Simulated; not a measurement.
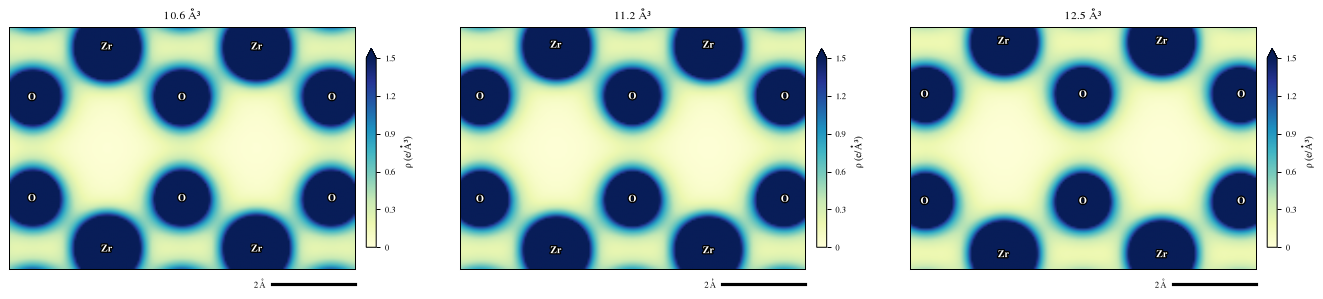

ZrO2. The valence electron density of cells scaled evenly to different volumes (given per atom above each panel), on the (11̄0) plane of each (indices in the axes of the cell below), at one length scale and on one colour scale.

Method: DFT PBE, scalar-relativistic, plane waves, PAW.

Core electrons are frozen (PAW), and the valence fields are smoothed inside the atomic spheres.

The largest cell:

```yaml
crystal:
  lattice:
    - [0.00000, 2.69955, 2.57267]
    - [2.69955, 0.00000, 2.57267]
    - [2.69955, 2.69955, 0.00000]
  atoms:
    - { symbol: Zr, position: [0.00000, 0.00000, 0.00000] }
    - { symbol: O, position: [0.25000, 0.25000, 0.25000] }
    - { symbol: O, position: [0.75000, 0.75000, 0.75000] }
```

| volume (Å³/atom) | Zr–O contact in the plane (Å) | ρ at its midpoint (e/Å³) | pressure (GPa) | gap on the mesh (eV) | 
| --- | --- | --- | --- | --- |
| 10.62 | 2.180 | 0.557 | 12.9 | 2.82 | 
| 11.16 | 2.216 | 0.514 | 0.1 | 2.73 | 
| 11.70 | 2.251 | ? | ? | ? | 
| 12.50 | 2.302 | 0.426 | −21.0 | 2.49 | 

Estimate the missing row, and compare with the calculation.

Answer. Over the known rows ln ρ falls by 2.20 per Å of Zr–O distance (a least-squares line), which gives 0.476 e/Å³ at 2.251 Å; the calculation gives 0.475 e/Å³. For the pressure, a straight line in volume between the neighbouring rows gives −8.4 GPa; the calculation gives −9.9, lower because pressure rises ever faster on compression. For the gap on the mesh, a straight line in volume between the neighbouring rows gives 2.63 eV; the calculation gives 2.63.

Time and hardware: 4 timed runs behind this (PBE single point; inputs of 3 atoms) needed 2.3 to 2.6 s of wall time each, on one thread of Arm Neoverse V2. Launch command: `dft run input.yaml --threads 1 --pin off --max-ram 2048MiB --backend cpu --events-out ev --progress --plain --runs-dir out`. The hosts were shared, so the times are rough. The program was a development build.
